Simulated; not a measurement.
System: InSb, space group P4/mmm (No. 123).

The given structure:
```
CELL_PARAMETERS angstrom
3.07666 0.00000 0.00000
0.00000 3.07666 0.00000
0.00000 0.00000 6.21547
ATOMIC_POSITIONS crystal
In 0.00000 0.00000 0.00000
Sb 0.00000 0.00000 0.50000
```

Calculation: deformation of a crystal at fixed volume, lengths along the axis scaled against those across it, fractional coordinates fixed, by plane-wave density functional theory with PAW datasets, free energies less that of the undisturbed cell, pressure positive in compression; scalar-relativistic. Level: PBEsol, no spin polarisation.

wave cutoff 420 eV; k mesh 18×18×10; occupations Gaussian; smearing width 0.15 eV; k shift (0, 0, 0) (mesh steps); start as given; path tetragonal; axis direction (0, 0, 1) (Cartesian unit vector).

Describe the result: the energy change and pressure against relative axial ratio. The relative axial ratio takes the values 0.85, 0.92, 0.96, 1.00, 1.10, 1.20.

The energy change is 141 meV/atom at relative axial ratio 0.85 and 158 meV/atom at 1.20; the lowest computed point is at relative axial ratio 1.00 (0 meV/atom), and no other minimum shows among the points. The pressure goes from 0.250 GPa at relative axial ratio 0.85 to 1.666 GPa at 1.20, not monotonically, with a low of −2.198 GPa at 0.96, and changes sign near 0.86 and 1.13.

| axial ratio relative to the start | energy change (meV/atom) | pressure (GPa) |
| --- | --- | --- |
| 0.85 | 141 | 0.250 |
| 0.92 | 31 | −1.809 |
| 0.96 | 6 | −2.198 |
| 1.00 | 0 | −2.141 |
| 1.10 | 48 | −0.875 |
| 1.20 | 158 | 1.666 |

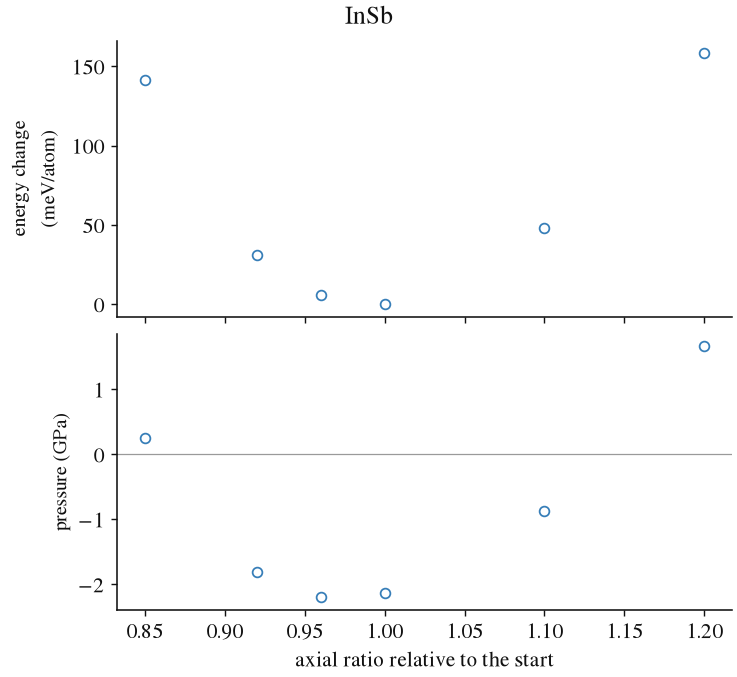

Keep in mind: reference crystal is not relaxed; the atomic fractions, and in a volume scan the shape, are frozen while scaling, which makes layered, chain and framework solids too stiff.

Time and hardware: 6 of the runs behind this (PBEsol single point; inputs of 2 atoms) took 15 to 17 s of wall time each (median 16 s), on one thread (processor not recorded). Launch command: `dft run input.yaml --threads 1 --pin off --max-ram 1228MiB --backend cpu --events-out ev --progress --plain --runs-dir out`. The program was a development build.
